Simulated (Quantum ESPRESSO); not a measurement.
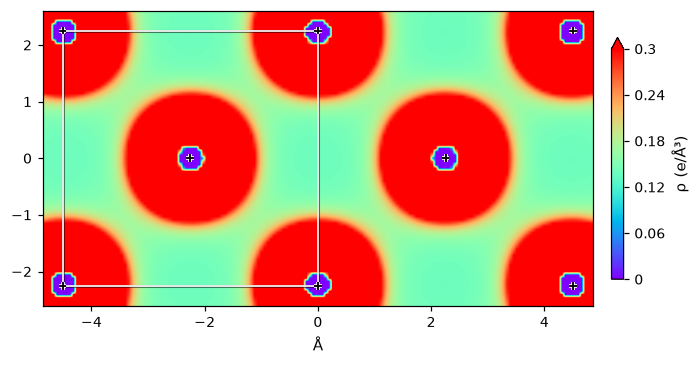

The valence electron density on a plane through atoms (crosses mark nuclei in the plane).

Computed with Quantum ESPRESSO 7.5, Kohn-Sham DFT of a periodic cell, PBE, SSSP 1.3 efficiency PBE.

Candidates:
A. ScAs, a = 5.46 Å, b = 5.46 Å, c = 5.46 Å, α = 90.00°, β = 90.00°, γ = 90.00°. Space group Fm-3m.
B. Zr, a = 4.51 Å, b = 4.51 Å, c = 4.51 Å, α = 90.00°, β = 90.00°, γ = 90.00°. Space group Fm-3m.
C. GaSb, a = 6.12 Å, b = 6.12 Å, c = 6.12 Å, α = 90.00°, β = 90.00°, γ = 90.00°. Space group F-43m; computed pressure about 2 GPa in this cell.

### Which candidate gave the map?

Candidate B: Zr on the (010) plane of the conventional cell, which holds Zr. Zr–Zr (3.19 Å): the density is about 0.17 e/Å³ at the midpoint.

Time and hardware: 3 timed runs behind this (PBE single point) needed 11 to 85 s of wall time each, on one thread of Intel Xeon 6975P-C (Granite Rapids) or Intel Xeon Platinum 8559C (Emerald Rapids). The hosts were shared with other jobs.
